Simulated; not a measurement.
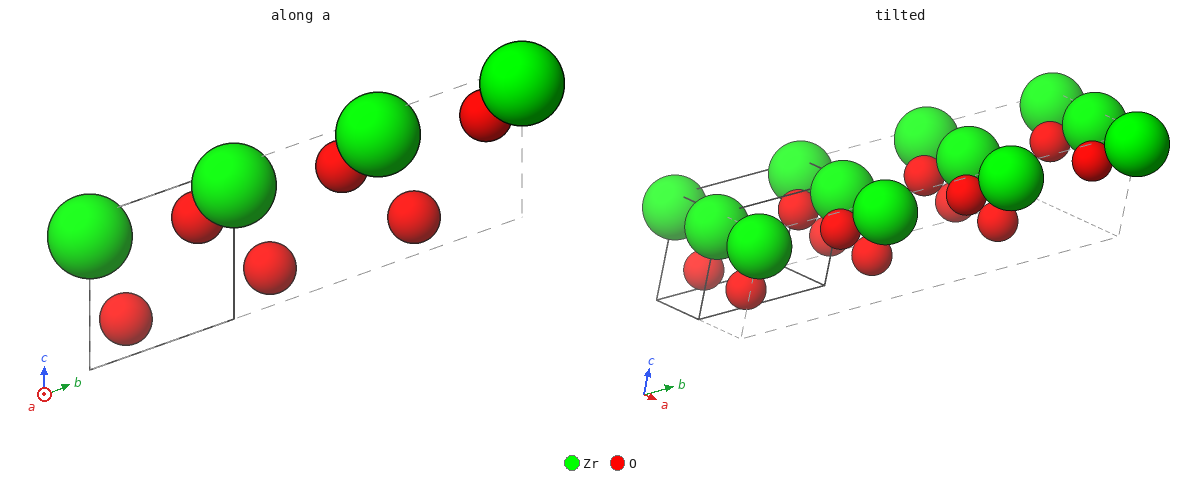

Drawn in the spheres-only manner and seen along the a axis and slightly off an axis. The solid frame is a single simulation cell within a 2×3×1 block.

Input
```yaml
crystal:
  lattice:
    - [0.0, 2.535, 2.535]
    - [2.535, 0.0, 2.535]
    - [2.535, 2.535, 0.0]
  atoms:
    - { symbol: Zr, position: [0.0, 0.0, -0.1255219138] }
    - { symbol: O, position: [0.25, 0.25, 0.25] }
    - { symbol: O, position: [0.75, 0.75, 0.75] }
basis:
  ecutwfc: 420
kpoints:
  mp_grid: { grid: [8, 8, 8] }
hamiltonian:
  xc: pbe
scf:
  occupations: { method: gaussian, width: 0.05 }
output:
  forces: true
  stress: true
  eigenvalues: true
```
Run as:
```sh
dft run input.yaml --threads 1 --pin off --max-ram 2560MiB --backend cpu --events-out ev --progress --plain --runs-dir out
```

Electronic-structure method: DFT PBE, scalar-relativistic, plane waves, PAW. Parameters: a basis cut at 420 eV, an 8×8×8 grid in reciprocal space, Gaussian smearing of 0.05 eV, no spin polarisation.

How large a gap does the method give, if there is one?

A semiconductor at this level, with a gap of 2.98 eV on the k-mesh (the true edges may lie between mesh points, so the gap can be somewhat smaller).

What pressure does the calculation give for this cell?

The computed pressure is 31.7 GPa (compressed: it would expand). The stress isn't hydrostatic: its largest component is 38.5 GPa in size.

The initial geometry was a structure as deposited in the Crystallography Open Database. The cell was then strained or its atoms displaced on purpose. It was the input of a calculation with the program.

At this level of theory the run's own cell isn't at rest (compressed, at 32 GPa and force components up to 4.1 eV/Å), so its distances can differ from those at equilibrium, the more so the softer the solid.

The PBE single point behind this (3 atoms in its input) took 2.8 s (wall time) on one thread of Intel Xeon Platinum 8488C (Sapphire Rapids), with a peak memory of 0.4 GiB. The host was shared with other jobs. The program was a development build.
